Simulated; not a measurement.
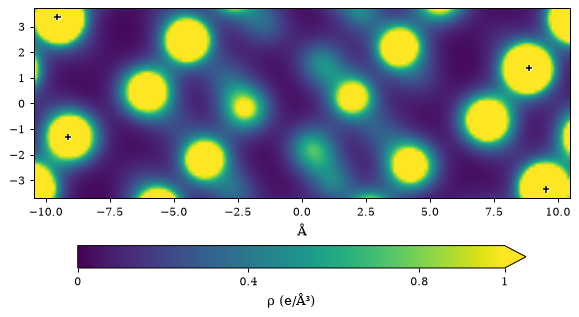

The valence pseudo-density on a plane through atoms (crosses mark nuclei in the plane).

These are results of Kohn-Sham DFT of a periodic cell, LDA, built-in PAW, not measurements.

Candidates:
A. TePt, a = 3.94 Å, b = 3.94 Å, c = 19.85 Å, α = 90.00°, β = 90.00°, γ = 120.00°. Space group R-3m.
B. TiSi, a = 3.80 Å, b = 3.61 Å, c = 4.28 Å, α = 90.00°, β = 90.00°, γ = 90.00°. Space group Amm2; a cell that goes back to a database of computed crystals (as listed there, or changed since), not necessarily the ambient phase; computed pressure about −8 GPa in this cell.

**Which candidate gave the map?**

Candidate A: TePt on the (111) plane of the conventional cell, which holds Pt and Te.

Cost: of two timed runs behind this (inputs of 2 to 4 atoms), the shorter took 5.7 s of wall time and the longer 6.6 s, on 2 threads of Arm Neoverse V1 or Arm Neoverse V2. The hosts were shared with other jobs. The program was a development build.
